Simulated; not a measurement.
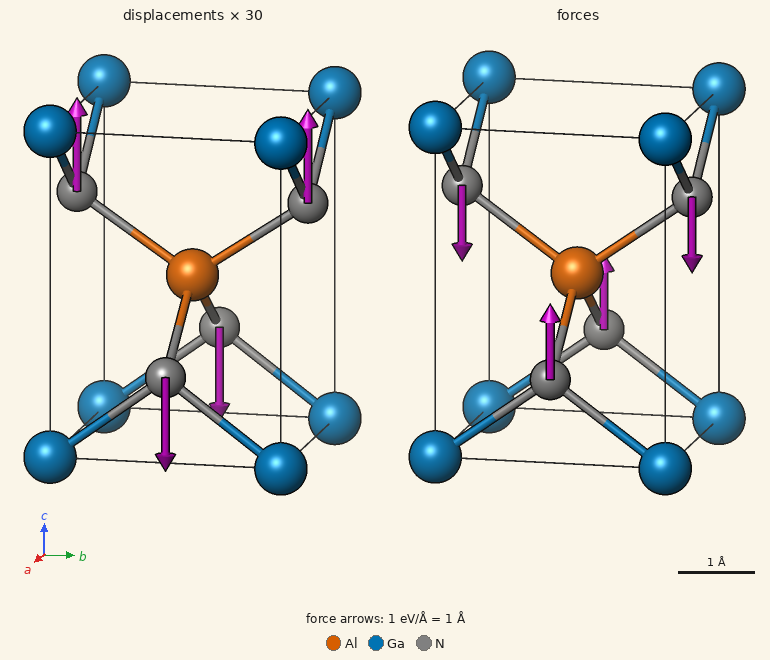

Left: a symmetric starting cell of AlGaN2, with purple arrows for the displacements applied to it (without the part that the change of the cell carries along). Right: the displaced structure with the computed forces. Besides, the cell is strained by +1.1 % along c and −0.4 % across it (volume +0.3 %). Style: ball-and-stick. Shown: the cell of the calculation, slightly off an axis.

All numbers below come from an electronic-structure code, DFT PBE, scalar-relativistic, plane waves, PAW. Set-up: plane-wave cutoff 420 eV; k-point mesh 10 × 10 × 6; occupations gaussian; smearing width 0.02 eV; no spin polarisation.

Describe the distortion and the response.

The N atoms are displaced by 0.04 Å relative to the cell. No relaxation follows. The starting cell wasn't computed here and needn't be at equilibrium, so the pressure needn't be due to the change alone. The pressure is 4.7 GPa (not all of it need come from the change, since the unchanged cell can be under pressure at this level too). The principal stresses (compression positive) are 3.6 GPa along c and 5.2 GPa across it. The largest forces, 1 eV/Å, act on 2 N atoms of the calculation's cell. The forces point straight back along the displacements (cosine −1.00). Among the bonded contacts that change: Al–N 1.891 → 1.917 Å, Ga–N 1.951 → 1.929 Å. The space group stays P-4m2 (No. 115).

Run time: the PBE single point behind this (4 atoms in its input) took 8.4 s of wall time on one thread (processor not recorded). The program was a development build.
